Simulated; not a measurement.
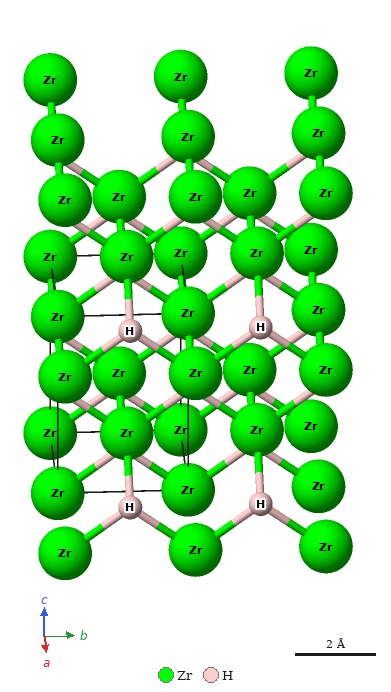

This is a symmetric starting cell of ZrH. The picture is a ball-and-stick view of the conventional cell (2 times the calculation's cell), repeated 2 × 2 × 2 with one cell outlined, seen from a free direction. Lengths and directions refer to the drawn axes.

The calculation used DFT PBEsol, scalar-relativistic, plane waves, PAW. (plane-wave cutoff 420 eV; k-point mesh 18 × 18 × 18; occupations gaussian; smearing width 0.1 eV; no spin polarisation)

The variant: The cell is strained by +3.9 % along c and +5.4 % across it (volume +15.3 %), the atoms keeping their fractional coordinates. No relaxation follows. The starting cell wasn't computed here and needn't be at equilibrium, so the pressure needn't be due to the change alone.

Question: What does the calculation give for the changed structure?

Answer: The pressure is −15.5 GPa (not all of it need come from the change, since the unchanged cell can be under pressure at this level too). The principal stresses (compression positive) are −16.2 GPa along c and −15.2 GPa across it. All forces vanish by symmetry. Some distances before and after: H–Zr 2.067 → 2.166 Å. The space group stays I-4m2 (No. 119).

Drawn alike, the variant:

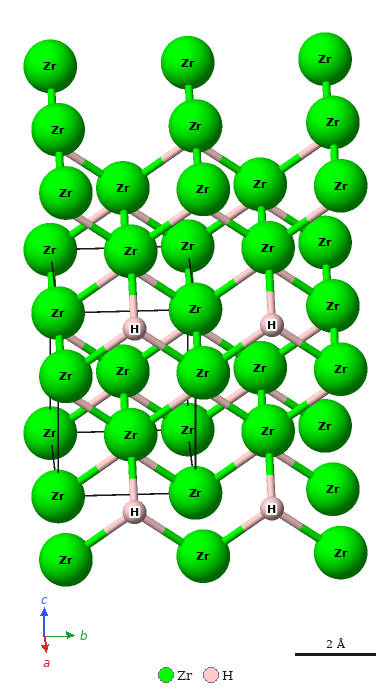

Run time: the PBEsol single point behind this (2 atoms in its input) took 28 s of wall time on one thread (processor not recorded). Launch command: `dft run input.yaml --threads 1 --pin off --max-ram 1331MiB --backend cpu --events-out ev --progress --plain --runs-dir out`. The program was a development build.
